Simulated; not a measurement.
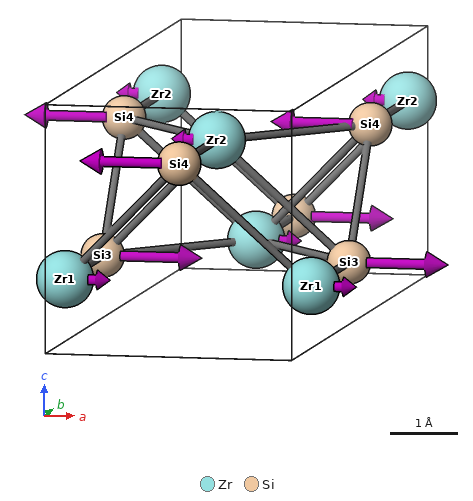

One vibrational mode of crystalline ZrSi at the zone centre. The purple arrows are the displacements of the atoms (eigenvector over the root of the mass), of arbitrary overall length and sign. Style: ball-and-stick. Shown: the conventional cell (2 times the calculation's cell), slightly off an axis. Lengths and directions refer to the drawn axes.

Level of theory: DFT PBE, scalar-relativistic, plane waves, PAW.

Input
```yaml
crystal:
  lattice:
    - [1.888239036, -4.9786174247, 0.0]
    - [1.888239036, 4.9786174247, 0.0]
    - [0.0, 0.0, 3.7713476615]
  atoms:
    - { symbol: Zr, position: [0.8551910245, 0.1448089755, 0.25] }
    - { symbol: Zr, position: [0.1448089755, 0.8551910245, 0.75] }
    - { symbol: Si, position: [0.5786509472, 0.4213490528, 0.25] }
    - { symbol: Si, position: [0.4213490528, 0.5786509472, 0.75] }
basis:
  ecutwfc: 420
kpoints:
  mp_grid: { grid: [14, 14, 12] }
hamiltonian:
  xc: pbe
scf:
  occupations: { method: fermi_dirac, width: 0.15 }
output:
  eigenvalues: true
phonons:
  method: dfpt
  eigenvectors: true
  qmesh: [2, 2, 2]
  temperatures: { t_max: 1000, t_step: 100 }
  qpath:
    path:
      - [[0.0, 0.0, 0.0], [-0.5, 0.5, 0.0], [-0.28596139, 0.71403861, 0.0]]
      - [[0.28596139, 0.28596139, 0.0], [0.0, 0.0, 0.0], [0.0, 0.0, 0.5], [0.28596139, 0.28596139, 0.5]]
      - [[-0.28596139, 0.71403861, 0.5], [-0.5, 0.5, 0.5], [-0.5, 0.5, 0.0]]
      - [[0.0, 0.0, 0.0], [0.0, 0.5, 0.0], [0.0, 0.5, 0.5], [0.0, 0.0, 0.5], [-0.5, 0.5, 0.5]]
    npoints: 8
```

Launched with:
```bash
dft run input.yaml --threads 1 --pin off --max-ram 2560MiB --backend cpu --events-out ev --progress --plain --runs-dir out
```

The frequencies depend somewhat on the k-mesh and the smearing.

### What mode is this, and where does it lie in the spectrum?

This is the B₁g mode at 310 cm⁻¹, optical level 6 of 9, counted from below, Raman-active by symmetry. All motion is along a; atoms of one kind move against one another, with no net shift of any sublattice; the kinetic energy is shared as Si 80 %, Zr 20 %.

The PBE phonon run behind this needed 25 min of wall time on one thread of AMD EPYC 9R45 (Zen 5), with a peak memory of 2.1 GiB. The host was shared with other jobs. The program was a development build.
